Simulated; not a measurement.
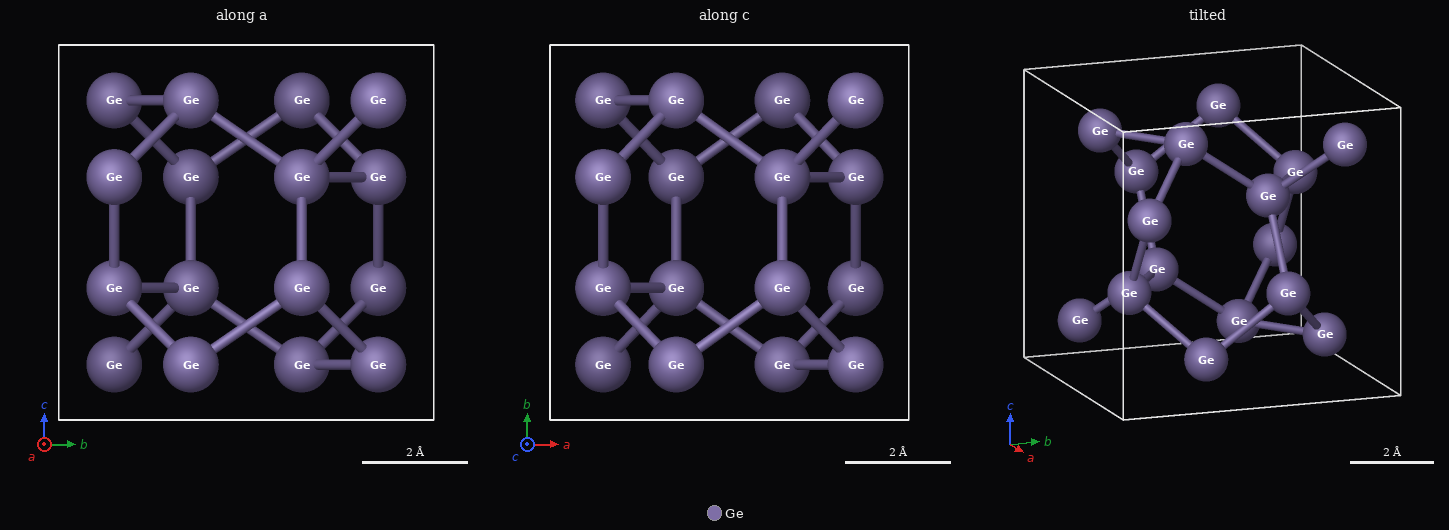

Drawn in the ball-and-stick manner and seen along the a axis, along the c axis and slightly off an axis. Atoms at the boundary of the conventional unit cell (the box) are drawn once for each face, edge or corner they touch.

Lattice: a = 6.84 Å, b = 7.15 Å, c = 7.15 Å, α = 90.00°, β = 90.00°, γ = 90.00°.

The bonds drawn are Ge–Ge up to 2.79 Å (cut-off distances).

> Give the number of atoms in the outlined cell.

16 (germanium), counting shared atoms by their share.

> What are the crystal system and the lattice centring?

Body-centred orthorhombic.

> Which space group describes the structure?

Ibca (No. 73), with Ge on 16f.

> Give the coordination environment of Ge.

Each Ge has four Ge in a distorted tetrahedral arrangement at about 2.5 to 2.6 Å.

> Is the bonded network molecular, chain-like, layered or three-dimensional?

The bonds build a three-dimensional framework.

Source of the structure: a structure listed in the Materials Project. The cell was then strained or its atoms displaced on purpose. A calculation with the program used it as input.

The PBEsol single point behind this (8 atoms in its input) took 9.5 s of wall time on 2 threads of AMD EPYC 9R45 (Zen 5), with a peak memory of 1 GiB. Launch command: `dft run input.yaml --threads 2 --pin off --max-ram 5120MiB --backend cpu --events-out ev --progress --plain --runs-dir out`. The host was shared with other jobs. The program was a development build.
